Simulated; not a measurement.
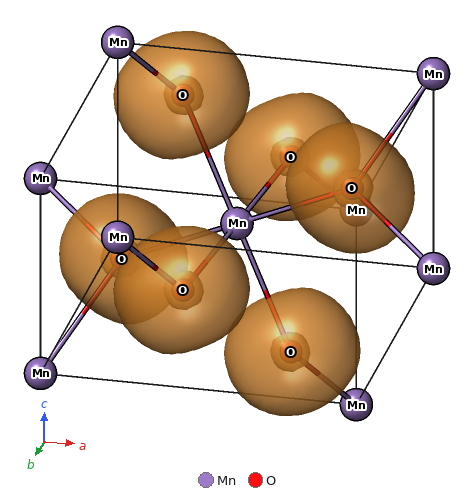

Figure. MnO2. Isosurface of the ELF at 0.6 (orange), seen at an oblique angle. Core shells and regions of very low density are left out. Sticks mark near contacts.

Space group Pnnm; a cell that goes back to a database of computed crystals (as listed there, or changed since), not necessarily the ambient phase; not relaxed (largest force 0.5 eV/Å); computed pressure about −33 GPa in this cell; computed without spin polarisation.

Computed with DFT PBE, scalar-relativistic, plane waves, PAW.

In a PAW calculation such maps are meaningful between the atoms, not at the nuclei.

**Describe the localisation domains.**

At this value the surface marks out four regions wrapped around O (the valence shell of each), counted in one cell of 6 atoms. Regions shared between cells count once.

Values along some short contacts:
Mn–O (1.99 Å): the ELF peaks at about 0.85 in the valence shell of O, 0.6 Å from its nucleus, and is about 0.20 at the midpoint (no localised pair shows between them).

The PBE single point behind this (6 atoms in its input) took 29 s of wall time on one thread of Arm Neoverse V1, with a peak memory of 0.5 GiB. Launch command: `dft run input.yaml --threads 1 --pin off --max-ram 2560MiB --backend cpu --events-out ev --progress --plain --runs-dir out`. The host was shared with other jobs. The program was a development build.
